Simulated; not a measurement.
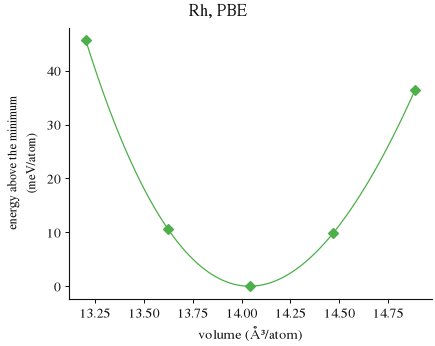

The picture above shows the energy above the minimum against volume for Rh, space group Fm-3m (No. 225).

Starting cell:
```
CELL_PARAMETERS angstrom
0.00000 1.91499 1.91499
1.91499 0.00000 1.91499
1.91499 1.91499 0.00000
ATOMIC_POSITIONS crystal
Rh 0.00000 0.00000 0.00000
```

Calculation: third-order Birch-Murnaghan fit to density functional energies at scaled volumes of the given relaxed cell, shape and atoms relaxed at each volume (as far as symmetry leaves them free); energies count from the fitted minimum; plane waves with PAW datasets, Γ-centred k mesh. Level: PBE, no spin polarisation.

| setting | value |
| --- | --- |
| wave cutoff | 420 eV |
| k mesh | 18×18×18 |
| occupations | Gaussian |
| smearing width | 0.1 eV |

From this curve and the settings, what does the calculation give for the pressure at the same points?

The pressure falls from 18.67 GPa at volume 13.203 Å³/atom to −12.89 GPa at 14.888 Å³/atom, and changes sign near 14.04 Å³/atom.

| volume (Å³/atom) | pressure (GPa) |
| --- | --- |
| 13.203 | 18.67 |
| 13.624 | 8.47 |
| 14.045 | −0.01 |
| 14.467 | −7.05 |
| 14.888 | −12.89 |

Wall-clock times, where recorded: PBE cell relaxation, 2.2 s on 4 threads of Arm Neoverse V2; PBE single point (4 runs), 2.4 to 4.2 s each on one thread of Intel Xeon Platinum 8259CL (Skylake/Cascade Lake). The times give a sense of scale, and aren't a controlled comparison. The hosts were shared, so the times are rough. The program was a development build.
